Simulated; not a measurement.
# Calculations on HfSi15

## 1. Relaxation

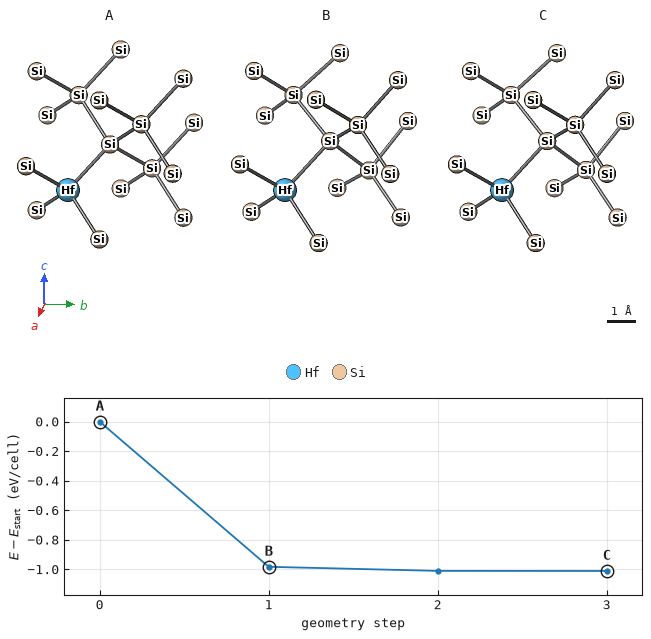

Frames of a relaxation of a defect cell of composition HfSi$_{15}$ (coarse preliminary run), marked on the history of the run. Style: ball-and-stick. Shown: the atoms within 4.2 Å of the atom that moves most (axes of the conventional cell (4 times the calculation's cell) (origin shifted)), from a free direction. Lengths and directions refer to the drawn axes.

Case: Hf on a Si site (b), charge +0, atoms relaxed at the host's cell.

All numbers below come from DFT PBE, scalar-relativistic, plane waves, PAW.

The input:
```yaml
crystal:
  lattice:
    - [0.0, 5.470093659, -5.470093659]
    - [5.470093659, 5.470093659, 0.0]
    - [5.470093659, 0.0, -5.470093659]
  atoms:
    - { symbol: Hf, position: [0.375, 0.375, 0.375] }
    - { symbol: Si, position: [0.375, 0.875, 0.375] }
    - { symbol: Si, position: [0.875, 0.375, 0.375] }
    - { symbol: Si, position: [0.875, 0.875, 0.375] }
    - { symbol: Si, position: [0.375, 0.375, 0.875] }
    - { symbol: Si, position: [0.375, 0.875, 0.875] }
    - { symbol: Si, position: [0.875, 0.375, 0.875] }
    - { symbol: Si, position: [0.875, 0.875, 0.875] }
    - { symbol: Si, position: [0.5, 0.5, 0.0] }
    - { symbol: Si, position: [0.5, 0.0, 0.0] }
    - { symbol: Si, position: [1.0, 0.5, 0.0] }
    - { symbol: Si, position: [1.0, 0.0, 0.0] }
    - { symbol: Si, position: [0.5, 0.5, 0.5] }
    - { symbol: Si, position: [0.5, 0.0, 0.5] }
    - { symbol: Si, position: [1.0, 0.5, 0.5] }
    - { symbol: Si, position: [1.0, 0.0, 0.5] }
  host:
    lattice:
      - [0.0, 2.7350468295, 2.7350468295]
      - [2.7350468295, 0.0, 2.7350468295]
      - [2.7350468295, 2.7350468295, 0.0]
    atoms:
      - { symbol: Si, position: [0.25, 0.25, 0.25] }
      - { symbol: Si, position: [0.0, 0.0, 0.0] }
basis:
  ecutwfc: 420
  xc_grid: 2
kpoints:
  mp_grid: { grid: [1, 1, 1], shift: [0.0, 0.0, 0.0] }
hamiltonian:
  xc: pbe
scf:
  occupations: { method: gaussian, width: 0.01 }
output:
  forces: true
  stress: false
  eigenvalues: true
  charged_corrections:
    defect_position: [0.375, 0.375, 0.375]
    epsilon: [[12.9823, 0.0, 0.0], [0.0, 12.9823, 0.0], [0.0, 0.0, 12.9823]]
relax:
  adjacent_minimum: "off"
  f_tol: 0.025
  max_steps: 45
```

Run as
```bash
dft run input.yaml --threads 4 --pin off --max-ram 8192MiB --backend cpu --events-out ev --progress --plain --runs-dir out
```

Question: Describe the path.

Answer: The largest moves, 0.18 Å, are those of Si9, Si13, Si14 and Si15. Si9 goes along [−1 1 1]. Hf stays in place. The lattice vectors keep their values. Among the contacts that change: Hf1–Si13 2.369 → 2.544 Å, Si5–Si10 2.369 → 2.340 Å, Si5–Si13 2.369 → 2.355 Å. Bond angles that change, for instance: Si9–Si6–Si14 109.5° → 99.0°, Hf1–Si9–Si5 109.5° → 104.2°, Si5–Si9–Si6 109.5° → 114.2°. After 3 geometry steps the energy has fallen by 1.011 eV per cell of the calculation. Largest force component: 1.5 eV/Å at the start, 0.0063 eV/Å at the end. From step 0 to 1: Si atoms move most (0.17 Å), energy −0.983 eV per cell of the calculation. From step 1 to 3: Si atoms move most (0.02 Å), energy −28.1 meV per cell of the calculation.

Limits of the set-up: the periodic images lie only 7.7 Å apart, so the values are limited by the cell's size.

## 2. Relaxation

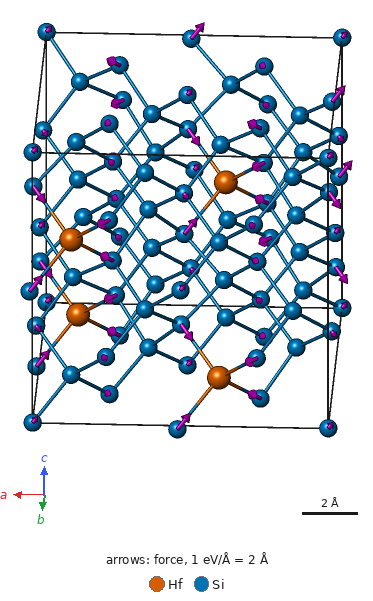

Starting geometry of a defect cell of composition HfSi15 (cell charge −1) (coarse preliminary run) with the computed forces as purple arrows. The picture is a ball-and-stick view of the conventional cell (4 times the calculation's cell), seen from a free direction. Lengths and directions refer to the drawn axes.

Case: Hf on a Si site (b), charge -1, atoms relaxed at the host's cell.

Computed with an electronic-structure code, DFT PBE, scalar-relativistic, plane waves, PAW.

The input:
```yaml
crystal:
  lattice:
    - [0.0, 5.470093659, -5.470093659]
    - [5.470093659, 5.470093659, 0.0]
    - [5.470093659, 0.0, -5.470093659]
  atoms:
    - { symbol: Hf, position: [0.375, 0.375, 0.375], spin: 0.2 }
    - { symbol: Si, position: [0.3694072989, 0.8805927011, 0.3694072989] }
    - { symbol: Si, position: [0.8805927011, 0.3694072989, 0.3694072989] }
    - { symbol: Si, position: [0.8805927011, 0.8805927011, 0.3694072989] }
    - { symbol: Si, position: [0.3694072989, 0.3694072989, 0.8805927011] }
    - { symbol: Si, position: [0.3694072989, 0.8805927011, 0.8805927011] }
    - { symbol: Si, position: [0.8805927011, 0.3694072989, 0.8805927011] }
    - { symbol: Si, position: [0.875, 0.875, 0.875] }
    - { symbol: Si, position: [0.5092642436, 0.5092642436, -0.0277927308], spin: 0.2 }
    - { symbol: Si, position: [0.5025866695, -0.0008622232, -0.0008622232] }
    - { symbol: Si, position: [0.9991377768, 0.5025866695, -0.0008622232] }
    - { symbol: Si, position: [0.9991377768, -0.0008622232, -0.0008622232] }
    - { symbol: Si, position: [0.5092642436, 0.5092642436, 0.5092642436], spin: 0.2 }
    - { symbol: Si, position: [0.5092642436, -0.0277927308, 0.5092642436], spin: 0.2 }
    - { symbol: Si, position: [0.9722072692, 0.5092642436, 0.5092642436], spin: 0.2 }
    - { symbol: Si, position: [0.9991377768, -0.0008622232, 0.5025866695] }
  host:
    lattice:
      - [0.0, 2.7350468295, 2.7350468295]
      - [2.7350468295, 0.0, 2.7350468295]
      - [2.7350468295, 2.7350468295, 0.0]
    atoms:
      - { symbol: Si, position: [0.25, 0.25, 0.25] }
      - { symbol: Si, position: [0.0, 0.0, 0.0] }
total_charge: -1
basis:
  ecutwfc: 420
  xc_grid: 2
kpoints:
  mp_grid: { grid: [1, 1, 1], shift: [0.0, 0.0, 0.0] }
hamiltonian:
  xc: pbe
scf:
  occupations: { method: gaussian, width: 0.01 }
output:
  forces: true
  stress: false
  eigenvalues: true
  populations: true
  charged_corrections:
    defect_position: [0.375, 0.375, 0.375]
    epsilon: [[12.9823, 0.0, 0.0], [0.0, 12.9823, 0.0], [0.0, 0.0, 12.9823]]
magnetization:
  spin_polarized: true
relax:
  adjacent_minimum: "off"
  f_tol: 0.025
  max_steps: 45
```

Launched with:
```bash
dft run input.yaml --threads 4 --pin off --max-ram 8192MiB --backend cpu --events-out ev --progress --plain --runs-dir out
```

**What follows when this structure is relaxed?**

It isn't relaxed: the largest force vector, on Si atoms, is 0.41 eV/Å. The atoms end up moving mostly along the starting forces (cosine between the two patterns 0.98). The largest moves, 0.033 Å, are those of Si9, Si13, Si14 and Si15. Si15 goes along [−1 1 −1]. Hf stays in place. The lattice vectors keep their values. Among the contacts that change: Hf1–Si13 2.544 → 2.512 Å, Si2–Si10 2.340 → 2.345 Å, Si8–Si10 2.352 → 2.347 Å. Over 2 accepted moves (3 points after the start) the energy falls by 30.3 meV per cell of the calculation. The largest force component goes from 0.24 to 0.014 eV/Å. 1 step only repeated the SCF at the same geometry. Cost: 2.7 s on 4 threads of AMD EPYC 9R45 96-Core Processor (Zen 5) (shared host), peak memory 0.59 GiB.

Limits of the set-up: the k-point mesh is coarse for a cell with partly filled bands; the periodic images lie only 7.7 Å apart, so the values are limited by the cell's size; the cell is charged, on a uniform background, and energies carry no finite-size correction.

## 3. Defect

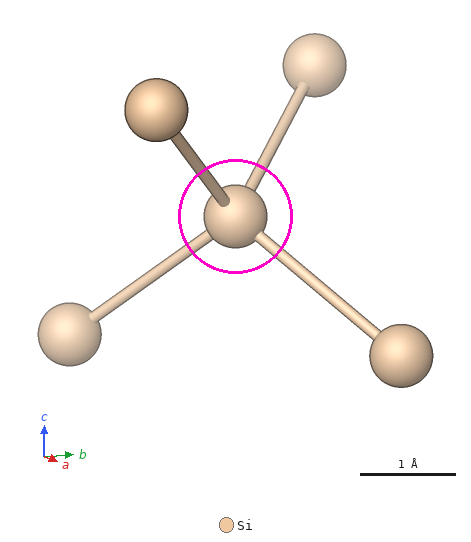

Perfect Si. Style: ball-and-stick. Shown: the atoms within 3.3 Å of one point, slightly off an axis.

Method: DFT PBE, scalar-relativistic, plane waves, PAW. Settings: plane-wave cutoff 420 eV; k-point mesh 1 × 1 × 1; occupations gaussian; smearing width 0.01 eV; no spin polarisation. The cell is small and the k-mesh coarse, so the numbers are rough. The axes drawn are those of the host's conventional cell.

A silicon atom is replaced by hafnium at the ringed place, in charge state 0. The supercell has 16 sites, and the atoms are relaxed at the host's cell.

> How do the neighbours respond?

In the host the Si atom has 4 Si at 2.37 Å; the Hf atom ends with 4 Si at 2.54 Å. Of the host's atoms, a silicon atom moves furthest from its site, by 0.18 Å. Relaxing the atoms from the host's sites lowers the energy by 1.01 eV. At a tolerance of 0.02 Å the relaxed supercell has space group F-43m.

The relaxed defect, seen from the same direction:

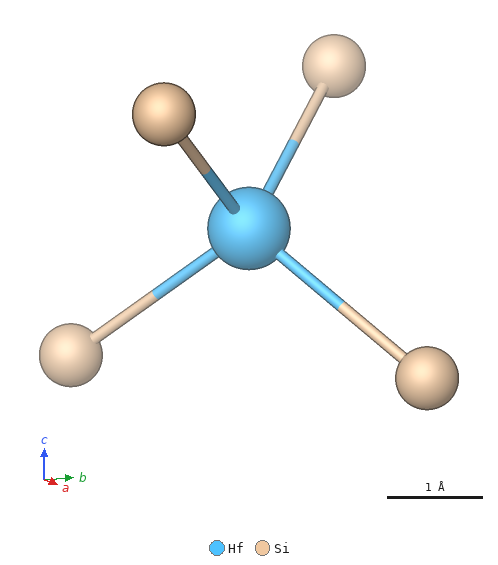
